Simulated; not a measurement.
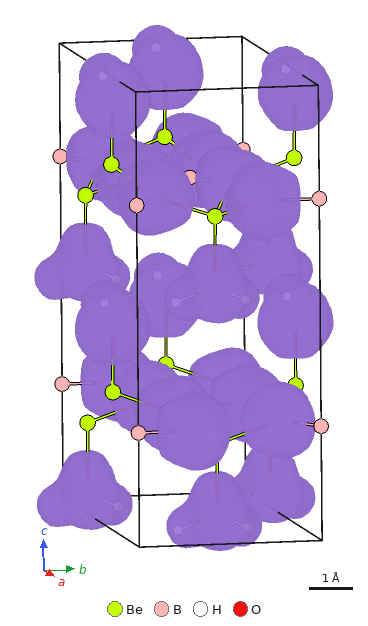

Figure. Be₂BH₃O₅. Isosurface of the electron localisation function at 0.7 (purple), seen slightly off an axis. Core shells and regions of very low density are left out. Sticks mark near contacts.

Space group Cc; a cell that goes back to a database of computed crystals (as listed there, or changed since), not necessarily the ambient phase.

Computed with an electronic-structure code, DFT, PBE, plane-wave PAW, default files, scalar-relativistic.

Question: Where are the electrons localised?

Answer: At this value the surface marks out twelve regions on O in which the atom's valence shell and bonds are merged and eight joined regions spread over several atoms (H, O), in which their bonds and any lone pairs are merged, counted in one cell of 44 atoms. Any copies at cell faces, edges or corners count once.

Values along some short contacts:
O–H (0.98 Å): the ELF climbs to about 1 towards the hydrogen, as it does in any bond to H (an ordinary covalent bond to hydrogen). B–O (1.37 Å): the ELF peaks at about 0.90 between the atoms (a polar covalent bond).

Question: Does the calculation make it a metal, or give it a gap?

Answer: It is gapped, with a Kohn–Sham gap of 5.7 eV at the computed k-points, an upper bound to the gap of this method.

Time and hardware: the run behind this (22 atoms in its input) took 60 s on one thread of Arm Neoverse V2. The command was `dft run input.yaml --threads 1 --pin off --max-ram 2560MiB --backend cpu --events-out ev --progress --plain --runs-dir out`. The host was shared, so the time is rough. The program was a development build.
